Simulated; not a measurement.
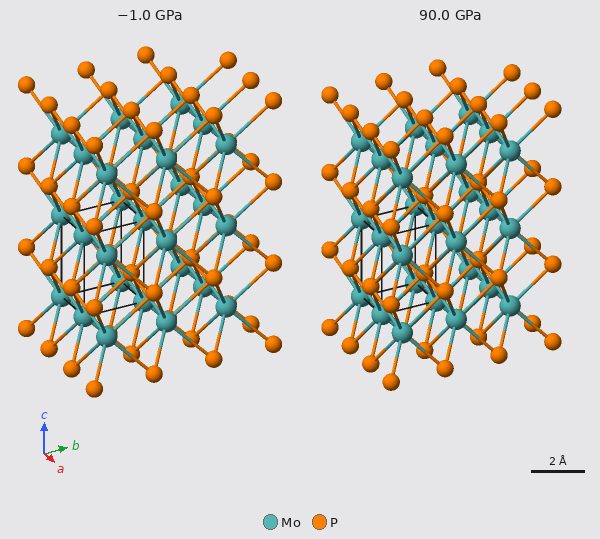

Solid MoP (set up in P-6m2), relaxed (cell and atoms) at several target pressures. The picture shows the first and the last member. Style: ball-and-stick. Shown: the cell of the calculation, repeated 2 × 2 × 2 with one cell outlined, slightly off an axis.

Computed with an electronic-structure code: DFT PBE, scalar-relativistic, plane waves, PAW. Settings: plane-wave cutoff 420 eV; k-point mesh 18 × 18 × 14; occupations gaussian; smearing width 0.1 eV; no spin polarisation; cell and atoms relaxed; force threshold 0.008 eV/Å.

```
pressure (GPa)  volume (Å³/atom)  a (Å)  c (Å)
          −1.0            14.601  3.247  3.198
           0.0            14.534  3.241  3.195
           1.0            14.467  3.235  3.192
           4.0            14.277  3.218  3.185
          12.0            13.821  3.176  3.165
          25.0            13.220  3.119  3.139
          50.0                 ?      ?      ?
          90.0            11.356  2.931  3.052
```

Q: Fill in the missing row.

A: Murnaghan's form V = V₀(1 + B′P/B₀)^(−1/B′), with V₀ = 14.534 Å³ from the row at zero pressure, fits the other rows with B₀ = 217 GPa and B′ = 3.89 (largest miss 0.006 Å³). At 50.0 GPa it gives 14.534 × (1 + 3.89 × 50.0/217)^(−1/3.89) = 12.329 Å³ per atom. The calculation gives 12.342 Å³/atom (a = 3.033 Å, c = 3.099 Å). The estimate is 0.013 Å³/atom too low. From the first member to the last: P–P 3.247 → 2.931 Å, Mo–Mo 3.247 → 2.931 Å, Mo–P 2.464 → 2.279 Å.

The whole series:

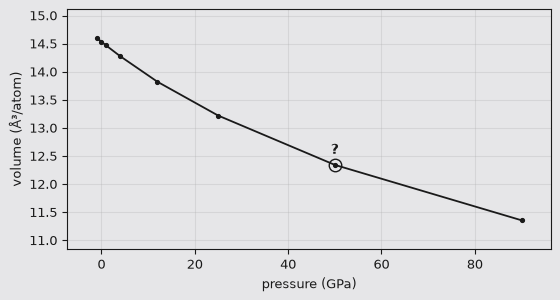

Time and hardware: 8 of the runs behind this (inputs of 2 atoms) needed 40 to 60 s of wall time each (median 49 s), on one thread of Arm Neoverse V2. For example: PBE cell relaxation, 40 s. Launch command: `dft run input.yaml --threads 1 --pin off --max-ram 2560MiB --backend cpu --events-out ev --progress --plain --runs-dir out`. The hosts were shared with other jobs. The program was a development build.
